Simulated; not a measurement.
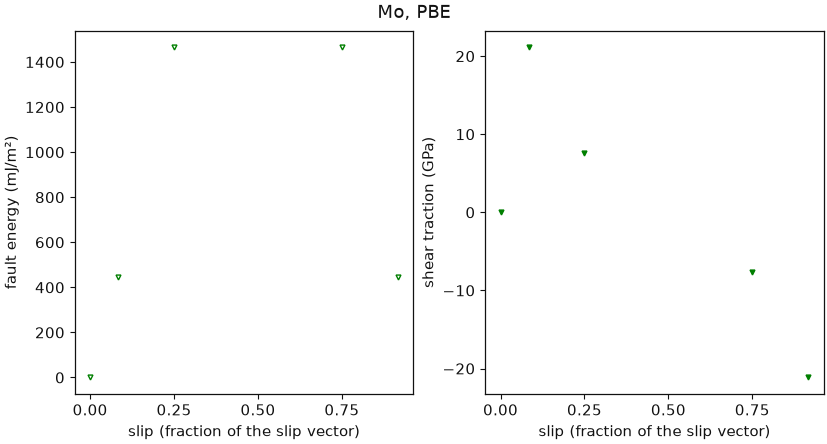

Plotted: fault energy and shear traction against slip for Mo, space group Im-3m (No. 229).

Structure:
```
CELL_PARAMETERS angstrom
-1.57100 1.57100 -1.57100
-1.57100 -1.57100 1.57100
0.00000 6.28400 6.28400
ATOMIC_POSITIONS crystal
Mo 0.00000 0.00000 0.87500
Mo 0.50000 0.50000 0.12500
Mo 0.00000 0.00000 0.37500
Mo 0.50000 0.50000 0.62500
```

Calculation: rigid slide of a crystal across a plane by tilting cell vector c, one fault a cell, unrelaxed, by plane-wave density functional theory with PAW datasets, free energies less that of the undisturbed cell; scalar-relativistic. Level: PBE, no spin polarisation.

- wave cutoff: 420 eV
- k mesh: 18×18×6
- occupations: Gaussian
- smearing width: 0.15 eV
- k shift: (0, 0, 0) (mesh steps)
- start: as given
- height of the cut: 0 (fraction of cell vector c)
- slip vector: (1, -1) (multiples of cell vectors a and b)

The points at slip 0.5833, 0.6667, 0.75, 0.8333 and 0.9167 follow from computed ones by symmetry.

The points at slip 0.1667, 0.3333, 0.4167, 0.5000, 0.5833, 0.6667 and 0.8333 are left out of the plot. What values does the calculation give there?

| slip (fraction of the slip vector) | fault energy (mJ/m²) | shear traction (GPa) |
| --- | --- | --- |
| 0.1667 | 1177.4 | 13.23 |
| 0.3333 | 2053.3 | 24.52 |
| 0.4167 | 3043.1 | 24.02 |
| 0.5000 | 3521.0 | 0.00 |
| 0.5833 | 3043.1 | −24.02 |
| 0.6667 | 2053.3 | −24.52 |
| 0.8333 | 1177.4 | −13.23 |

Limits of the calculation: reference crystal is not relaxed.

Run times: 7 of the runs behind this (PBE single point; inputs of 4 atoms) took 17 to 28 s of wall time each (median 20 s), on 2 threads of Arm Neoverse V1 or Intel Xeon 6975P-C (Granite Rapids). Launch command: `dft run input.yaml --threads 2 --pin off --max-ram 5120MiB --backend cpu --events-out ev --progress --plain --runs-dir out`. The hosts were shared, so the times are rough. The program was a development build.
